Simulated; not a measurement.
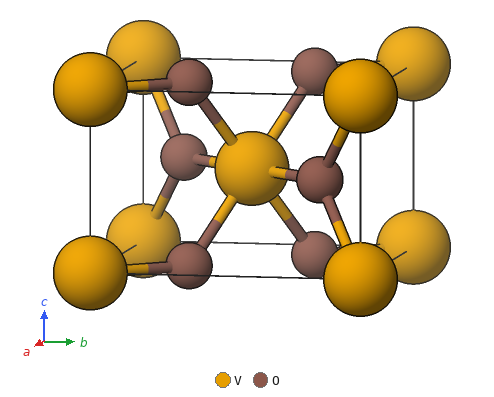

Shown here is a ball-and-stick view of the crystal, taken slightly off an axis. The box is the conventional unit cell; atoms on or close to its faces, edges and corners are drawn wherever they repeat. Cell: a = 4.48 Å, b = 4.53 Å, c = 3.04 Å, α = 90.00°, β = 90.00°, γ = 90.00°.

The cell started as a structure listed in the Materials Project. Earlier steps of the study may have refined or changed the cell and positions. It went into a calculation with the program.

What structure is drawn here?

Answer. Its composition is VO₂. It belongs to space group Pnnm (No. 58) and has a primitive orthorhombic lattice. The cell comprises 2 formula units: 2 V, 4 O. V bonds to six O in a distorted octahedral arrangement at about 1.9 to 2.0 Å. O is surrounded by three V at about 1.9 to 2.0 Å. Some metal-metal contacts may not be counted. The bonds build a three-dimensional framework.

Setup: DFT PBE, scalar-relativistic, plane waves, PAW; a kinetic-energy cutoff of 420 eV, an 8×8×12 grid in reciprocal space, Gaussian smearing of 0.1 eV, collinear spins.

Which atoms carry magnetic moments in this run, and how do they order?

Answer. The state reached is ferromagnetic. Sizes: V 0.9 μB; net moment 2.0 μB in the run's cell of 6 atoms.

Predict the gap.

Answer. No gap: in this calculation bands cross the Fermi level.

Is the structure in equilibrium?

Answer. No. The largest force is 0.26 eV/Å, on O. The pressure is -8.4 GPa, so the cell would contract. The stress isn't hydrostatic: its largest component is 20.5 GPa in size.

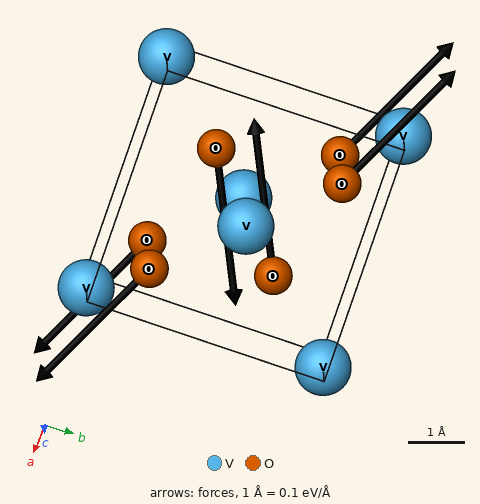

The forces as arrows. The run's cell of 6 atoms is drawn, so axes and origin can differ from the first picture.

Time and hardware: the PBE single point behind this (6 atoms in its input) took 66 s of wall time on one thread of Arm Neoverse V1. Launch command: `dft run input.yaml --threads 1 --pin off --max-ram 2560MiB --backend cpu --events-out ev --progress --plain --runs-dir out`. The host was shared, and the program was a development build.
